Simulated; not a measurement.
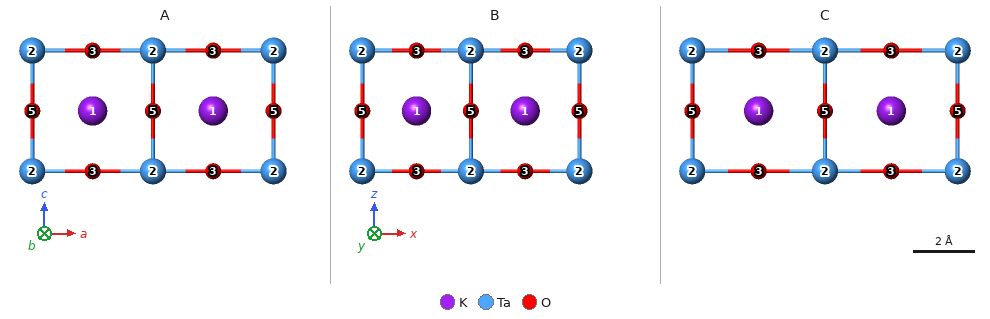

Energy scan for crystalline KTaO₃ (Pm-3m), in which the cell is strained along x alone, with the atoms kept at their fractional coordinates. x, y and z are the Cartesian axes of the input. The picture is a ball-and-stick view of the cell of the calculation, repeated 2 × 1 × 1 with one cell outlined, seen along the b axis.

The calculation used DFT PBEsol, scalar-relativistic, plane waves, PAW. (plane-wave cutoff 420 eV; k-point mesh 8 × 8 × 8; occupations gaussian; smearing width 0.05 eV; no spin polarisation). Energies (free energies at the smearing named) are counted from the cell as listed in its source, which wasn't relaxed.

Rank the frames from lowest to highest energy.

Answer. Lowest first: A (the strain 0.00, 0.0 meV/atom), C (the strain 0.10, 129.5 meV/atom), B (the strain −0.10, 255.0 meV/atom). Over the whole scan: of the computed points the lowest is at the strain 0.00, 0.0 meV/atom. At the ends of the scan the energy is 255.0 meV/atom (−0.10) and 129.5 meV/atom (0.10). The distortion takes the space group from Pm-3m to P4/mmm. At the strain −0.10 the cell of the drawing goes a 3.988 → 3.589 Å.

Timing: 6 of the runs behind this (PBEsol single point; inputs of 5 atoms) needed 4.9 to 13 s of wall time each (median 8.2 s), on one thread (processor not recorded). The program was a development build.
